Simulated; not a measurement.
**Ni2Si: geometry relaxation (part 2 of 2)**

The same run, continued: Ni2Si (P6₃/mmc, 6 atoms in the cell); DFT PBEsol, scalar-relativistic, plane waves, PAW, no spin polarisation; cutoff 420 eV, 12×12×8 k-mesh, Gaussian smearing of 0.1 eV. The structure derives from an entry of the Crystallography Open Database.

Geometry of the input (Å; fractional positions):
```
3.8360  0.0000  0.0000
-1.9180  3.3221  0.0000
0.0000  0.0000  4.9480
Si 0.3333  0.6667  0.7500
Si 0.6667  0.3333  0.2500
Ni 0.0000  0.0000  0.0000
Ni 0.0000  0.0000  0.5000
Ni 0.3333  0.6667  0.2500
Ni 0.6667  0.3333  0.7500
```

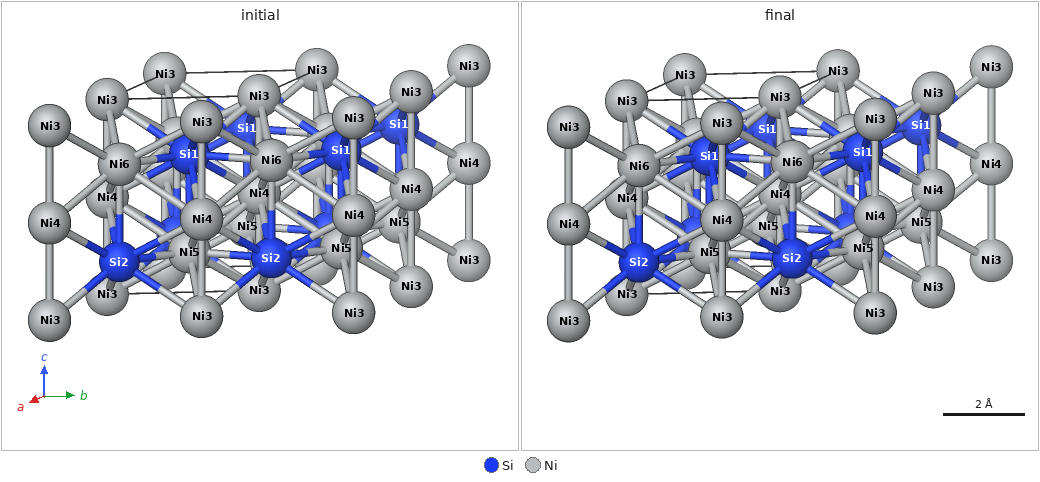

**Figure 1.** Before (left) and after (right) the relaxation, at one scale (ball-and-stick view of the cell of the calculation, repeated 2 × 2 × 1, seen slightly off an axis). No atom moves by more than 0.005 Å relative to the cell. The volume changes by +1.1 %, with a = b 3.836 → 3.868 Å (+0.8 %), c 4.948 → 4.917 Å (−0.6 %). Among the contacts that change: Si1–Ni6 2.215 → 2.233 Å, Ni3–Ni4 2.474 → 2.458 Å, Si1–Ni5 2.474 → 2.458 Å, Ni3–Ni5 2.537 → 2.549 Å. The space group stays P6_3/mmc (No. 194). The energy falls by 14.5 meV per cell of the calculation in 3 geometry steps. All forces vanish by symmetry, so only the cell relaxes. Pressure: 2.88 GPa at the start and −0.01 GPa at the end. A last SCF at the same geometry on a re-selected plane-wave basis shifts the energy by −0.3 meV per cell of the calculation. (Atoms are counted from 1 in the order of the input.)

```
basis re-selected at this cell: Δ(F+E_penalty+E_count) = -2.872e-4 eV, ΔP = +0.003 GPa vs the last step (what re-selecting the basis moved, of the pressure what is left beyond the Pulay correction that the steps carried, after the strain that the cell walked since its last selection, with what the two solves' SCF thresholds leave and, on support functions, any second-order correction that the steps lacked; it is no measure of the basis error at this ecutwfc). This SCF's stress stands 2.40e-2 GPa from its target on what of the cell is left free (relax.cell.stress_tol is 5.00e-2 GPa) and its largest allowed force component is 2.64e-16 eV/Å (relax.f_tol is 5.00e-3 eV/Å): within both
SCF converged after 8 iterations
Free energy (F): -24466.355632 eV
Harris-Foulkes:  -24466.355632 eV  (|F-HF|=3.64e-12)
Internal energy: -24466.338175 eV  (E = F + TS)
E sigma→0 (E₀):  -24466.346903 eV
Entropy (-TS):   -0.017457 eV (-2.909 meV/atom)
Fermi energy:    17.653473 eV
--- Per-component energies (eV) ---
  E_band       = -1106.773903
  E_kinetic    = 1233.106079
  E_local      = -15776.825029  (includes V_loc(G=0)·N_el)
  E_nonlocal   = 2601.555564
  E_hartree    = 6745.029265
  E_xc         = -455.348575
  E_vxc        = -541.748858  (∫ρ·V_xc dr)
  E_paw        = -7385.043450  (= ΣΔE_a)
  E_vpaw       = -2112.922125  (= ΣTr[D̂ρ^β])
  E_aug_tail   = 0.001932  (compensation charges beyond the density's cutoff)
  E_ewald      = -11429.666238
  E_core_change = 0.852277  (= ΣΔE_core)
  E_smearing   = -0.017457  (= −TS)
  E_closure    = 0.000000  (closes the sum)
  Σ components = -24466.355632   (vs F -24466.355632, Δ=0.00e0)
--- Forces (eV/Å), atoms counted from 1 ---
  atom   1  Si     0.00000000    -0.00000000    -0.00000000
  atom   2  Si     0.00000000     0.00000000     0.00000000
  atom   3  Ni    -0.00000000     0.00000000     0.00000000
  atom   4  Ni     0.00000000     0.00000000     0.00000000
  atom   5  Ni     0.00000000    -0.00000000     0.00000000
  atom   6  Ni     0.00000000     0.00000000    -0.00000000
  max |Σ_I F_I| component: 2.31e-17 eV/Å
--- Stress (GPa, compression-positive) ---
       -0.007134       0.000000       0.000000
        0.000000      -0.007134       0.000000
        0.000000       0.000000      -0.023993
  P = ⅓ Tr σ = -0.0128 GPa (-0.128 kbar)
--- Band table (eV; the first three rows and the last of 95) ---
  k-point 0: bands = ["-85.6223", "-85.6213", "-85.3787", "-85.3657", "-46.2393", "-46.2393", "-46.2349", "-46.2349", "-46.1009", "-46.0972", "-46.0249", "-45.9167", "-45.9167", "-45.9099", "-45.9099", "-45.8862", "4.8040", "9.3277", "11.0147", "12.4170", "12.4170", "13.5934", "13.5934", "13.6510", "13.7751", "13.7751", "14.3014", "14.3014", "15.5874", "15.5874", "15.7197", "16.2414", "16.2414", "16.2568", "16.2568", "16.3364", "17.0136", "17.0136", "17.7960", "20.3738", "20.3794", "20.3794", "20.5341", "20.5341", "20.9299", "21.9422", "21.9422", "23.2785"]
  k-point 1: bands = ["-85.6223", "-85.6213", "-85.3782", "-85.3662", "-46.2391", "-46.2391", "-46.2351", "-46.2351", "-46.1009", "-46.0975", "-46.0195", "-45.9165", "-45.9165", "-45.9101", "-45.9101", "-45.8914", "4.9001", "8.8349", "11.4401", "12.4370", "12.4370", "13.4117", "13.4117", "13.6704", "13.9331", "13.9331", "14.2998", "14.2998", "15.6475", "15.6475", "15.6874", "16.2420", "16.2420", "16.2510", "16.2510", "16.3809", "16.9644", "16.9644", "17.9425", "20.3736", "20.4822", "20.4822", "20.5585", "20.5585", "20.7545", "21.8281", "21.8281", "23.4648"]
  k-point 2: bands = ["-85.6222", "-85.6214", "-85.3768", "-85.3676", "-46.2386", "-46.2386", "-46.2355", "-46.2355", "-46.1008", "-46.0980", "-46.0043", "-45.9157", "-45.9157", "-45.9109", "-45.9109", "-45.9064", "5.1862", "7.9549", "12.1354", "12.4978", "12.4978", "13.1662", "13.1662", "13.6850", "14.1079", "14.1079", "14.2977", "14.2977", "15.6304", "15.8124", "15.8124", "16.2376", "16.2376", "16.2447", "16.2447", "16.3462", "16.8236", "16.8236", "18.5109", "20.4143", "20.4145", "20.6345", "20.6345", "20.7870", "20.7870", "21.5581", "21.5581", "23.7554"]
  k-point 94: bands = ["-85.6215", "-85.6215", "-85.3725", "-85.3725", "-46.2400", "-46.2400", "-46.2379", "-46.2379", "-46.1029", "-46.1029", "-45.9532", "-45.9532", "-45.9170", "-45.9170", "-45.9062", "-45.9062", "8.7319", "8.7319", "10.8023", "10.8023", "11.6152", "11.6152", "13.6613", "13.6613", "14.4114", "14.4114", "14.7017", "14.7017", "15.0591", "15.0591", "15.3237", "15.3237", "15.9347", "15.9347", "16.2635", "16.2635", "16.3253", "16.3253", "16.4829", "16.4829", "17.4371", "17.4371", "23.1861", "23.1861", "23.8679", "23.8679", "25.5963", "25.5963"]
--- Relaxed structure (4 steps of the walk, 4 accepted, 1 SCFs on fresh bases) ---
  F+E_penalty+E_count = -24466.35563153 eV   max|allowed force component| = 2.644e-16 eV/Å   (the final SCF, on the basis selected at the relaxed cell)
  cell:  # Å, volume = 63.7245 Å³
    - [3.8684636528408305, -8.120871567052487e-34, -3.8669802190848555e-34]
    - [-1.9342318264204152, 3.3501877969769045, 3.1390952275798113e-34]
    - [-4.987962870969903e-34, 1.7956666335491658e-34, 4.916985258341938]
  atoms:
    - { symbol: Si, position: [0.3333333333333333, 0.6666666666666666, 0.7500000000000001] }
    - { symbol: Si, position: [0.6666666666666666, 0.3333333333333333, 0.25] }
    - { symbol: Ni, position: [-2.010704318116682e-36, -1.1473972176805325e-35, 1.298713780213252e-37] }
    - { symbol: Ni, position: [-9.622176165806343e-36, -6.038932724634393e-36, 0.5] }
    - { symbol: Ni, position: [0.3333333333333333, 0.6666666666666666, 0.25] }
    - { symbol: Ni, position: [0.6666666666666666, 0.3333333333333333, 0.7500000000000001] }
```

Trajectory as extended XYZ (Å, eV, eV/Å), 5 frames, from step=1 to step=5
```
6
Lattice="3.8360 0.0000 0.0000 -1.9180 3.3221 0.0000 0.0000 0.0000 4.9480" Properties=species:S:1:pos:R:3:forces:R:3 step=1 energy=-24466.34088 pressure_GPa=2.88
Si    0.0000    2.2147    3.7110    0.0000   0.0000   0.0000
Si    1.9180    1.1074    1.2370    0.0000   0.0000   0.0000
Ni    0.0000    0.0000    0.0000    0.0000   0.0000   0.0000
Ni    0.0000    0.0000    2.4740    0.0000   0.0000   0.0000
Ni    0.0000    2.2147    1.2370    0.0000   0.0000   0.0000
Ni    1.9180    1.1074    3.7110    0.0000   0.0000   0.0000
6
Lattice="3.8502 0.0000 0.0000 -1.9251 3.3344 0.0000 0.0000 0.0000 4.9397" Properties=species:S:1:pos:R:3:forces:R:3 step=2 energy=-24466.35073 pressure_GPa=1.35
Si    0.0000    2.2229    3.7048    0.0000   0.0000   0.0000
Si    1.9251    1.1115    1.2349    0.0000   0.0000   0.0000
Ni    0.0000    0.0000    0.0000    0.0000   0.0000   0.0000
Ni    0.0000    0.0000    2.4698    0.0000   0.0000   0.0000
Ni    0.0000    2.2229    1.2349    0.0000   0.0000   0.0000
Ni    1.9251    1.1115    3.7048    0.0000   0.0000   0.0000
6
Lattice="3.8678 0.0000 0.0000 -1.9339 3.3496 0.0000 0.0000 0.0000 4.9192" Properties=species:S:1:pos:R:3:forces:R:3 step=3 energy=-24466.35533 pressure_GPa=-0.03
Si    0.0000    2.2331    3.6894    0.0000   0.0000   0.0000
Si    1.9339    1.1165    1.2298    0.0000   0.0000   0.0000
Ni    0.0000    0.0000    0.0000    0.0000   0.0000   0.0000
Ni    0.0000    0.0000    2.4596    0.0000   0.0000   0.0000
Ni    0.0000    2.2331    1.2298    0.0000   0.0000   0.0000
Ni    1.9339    1.1165    3.6894    0.0000   0.0000   0.0000
6
Lattice="3.8685 0.0000 0.0000 -1.9342 3.3502 0.0000 0.0000 0.0000 4.9170" Properties=species:S:1:pos:R:3:forces:R:3 step=4 energy=-24466.35534 pressure_GPa=-0.02
Si    0.0000    2.2335    3.6877    0.0000   0.0000   0.0000
Si    1.9342    1.1167    1.2292    0.0000   0.0000   0.0000
Ni    0.0000    0.0000    0.0000    0.0000   0.0000   0.0000
Ni    0.0000    0.0000    2.4585    0.0000   0.0000   0.0000
Ni    0.0000    2.2335    1.2292    0.0000   0.0000   0.0000
Ni    1.9342    1.1167    3.6877    0.0000   0.0000   0.0000
6
Lattice="3.8685 0.0000 0.0000 -1.9342 3.3502 0.0000 0.0000 0.0000 4.9170" Properties=species:S:1:pos:R:3:forces:R:3 step=5 energy=-24466.35563 pressure_GPa=-0.01
Si    0.0000    2.2335    3.6877    0.0000   0.0000   0.0000
Si    1.9342    1.1167    1.2292    0.0000   0.0000   0.0000
Ni    0.0000    0.0000    0.0000    0.0000   0.0000   0.0000
Ni    0.0000    0.0000    2.4585    0.0000   0.0000   0.0000
Ni    0.0000    2.2335    1.2292    0.0000   0.0000   0.0000
Ni    1.9342    1.1167    3.6877    0.0000   0.0000   0.0000
```

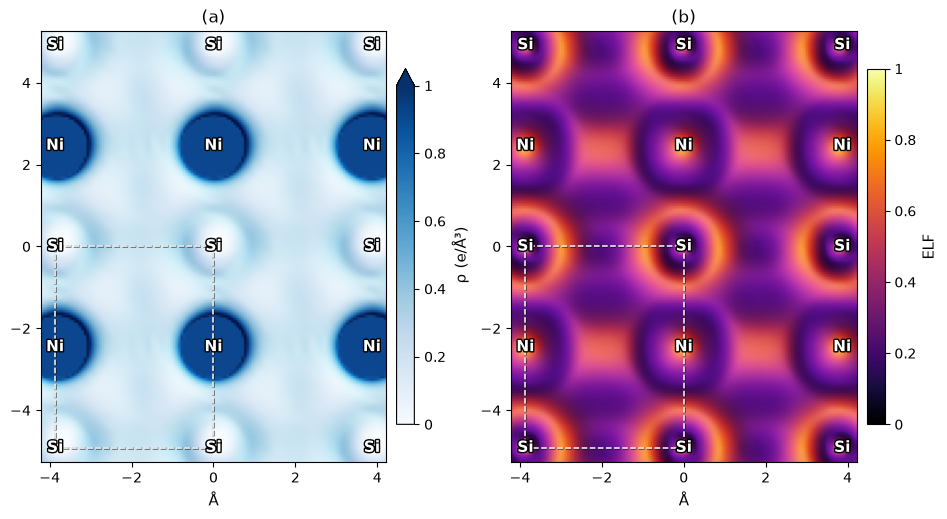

**Figure 2.** (a) valence electron density; (b) ELF on the (010) plane of the conventional cell. The section cuts through Si and Ni sites. Si–Ni (2.46 Å): the density is about 0.35 e/Å³ at the midpoint; the ELF is about 0.40 at the midpoint. Away from the nuclei the density in this plane falls to 0.23 e/Å³ at its lowest. The strong features right at Ni lie inside the PAW spheres (semicore, d or f shells) and say nothing about bonding. The plotted fields are those of the smooth pseudo-waves, so they aren't physical inside the PAW spheres.

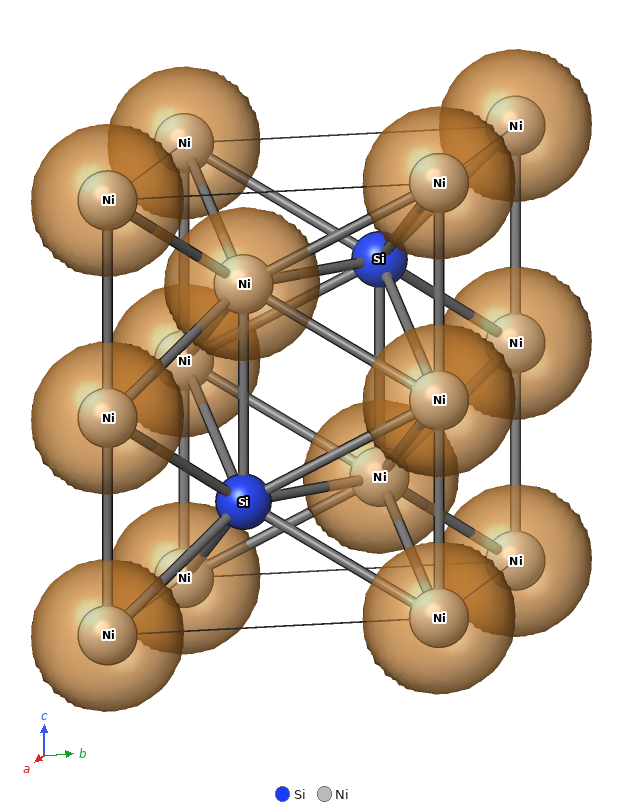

**Figure 3.** Isosurface of the valence electron density at 0.8 e/Å³ (orange), seen slightly off an axis. Sticks mark near contacts. The outline is the cell set on symmetry axes. At this value the density breaks into separate islands; it holds about 75 % of the electrons treated as valence (semicore included). It is pinched off along the Si–Ni (2.23 Å), Ni–Ni (2.46 Å), Si–Ni (2.46 Å) and Si–Ni (2.55 Å) contacts. On the grid the lowest density along these lines, outside the cores, is 0.48 e/Å³ (Si–Ni, 2.23 Å), 0.35 e/Å³ (Ni–Ni, 2.46 Å), 0.34 e/Å³ (Si–Ni, 2.46 Å) and 0.33 e/Å³ (Si–Ni, 2.55 Å).

Key numbers

| quantity | value |
| --- | --- |
| outcome | converged |
| space group (tolerance 0.01 Å) | P6₃/mmc (194) |
| electrons treated | 80 |
| free energy | −24466.3556 eV |
| Fermi energy | 17.653 eV |
| gap on the k-point mesh | none (metallic) |
| pressure | −0.01 GPa |
| final volume | 63.72 Å³ |
| largest force (length of the vector) at the end | under 0.001 eV/Å |
| final cell | a = 3.868 Å, b = 3.868 Å, c = 4.917 Å, α = 90.00°, β = 90.00°, γ = 120.00° |
| wall time | 13 s (CPU time 50 s) |
| peak memory | 0.59 GiB |

The run has no spin polarisation, so a magnetic state may lie lower.
